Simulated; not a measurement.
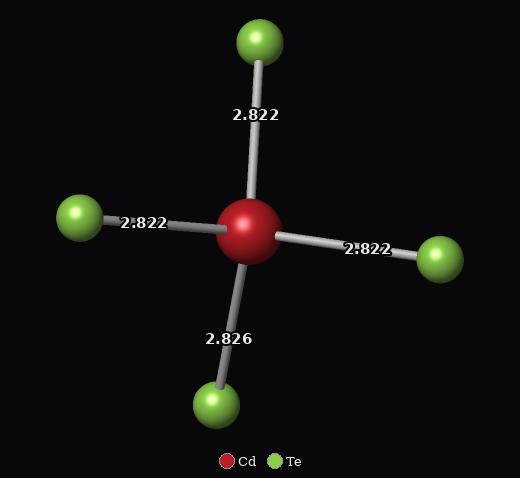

The surroundings of site Cd1 (at 0.333, 0.667, 0.000) in CdTe (P6_3mc, No. 186), with bond lengths in Å.

Origin of the cell: the geometry relaxed with DFT, r2SCAN+rVV10, plane waves, PAW.

```yaml
crystal:
  lattice:
    - [4.60285, 0.00000, 0.00000]
    - [-2.30142, 3.98618, 0.00000]
    - [0.00000, 0.00000, 7.55187]
  atoms:
    - { symbol: Cd, position: [0.33333, 0.66667, 0.00042] }
    - { symbol: Cd, position: [0.66667, 0.33333, 0.50042] }
    - { symbol: Te, position: [0.33333, 0.66667, 0.37458] }
    - { symbol: Te, position: [0.66667, 0.33333, 0.87458] }
```

Bond valence s = exp((R0 − d)/b), R0 fitted to published crystal structures with b = 0.37 Å; R0 in Å: Cd2+–Te 2.556.

### Calculate the bond-valence sum of Cd1 from the bonds drawn.

3 × 0.487 + 1 × 0.482 = 1.94 v.u., against a formal valence of 2: a close match.

### And over the whole structure?

```tsv
site	x, y, z	formal valence	bond-valence sum	difference
Cd1	0.333, 0.667, 0.000	+2	1.95	-0.05
Te1	0.333, 0.667, 0.375	−2	1.95	-0.05
```

These sums include all anions within 5 Å. The global instability index (root mean square of the differences over all atoms) is 0.05 v.u.: little strain.

Time and hardware: the r2SCAN+rVV10 relaxation behind this (4 atoms in its input) took 43 s (wall time) on 2 threads of AMD EPYC 7R13 (Zen 3), with a peak memory of 1.1 GiB. Launch command: `dft run input.yaml --threads 2 --pin off --max-ram 20275MiB --backend cpu --events-out ev --progress --plain --runs-dir out`. The host was shared with other jobs. The program was a development build.
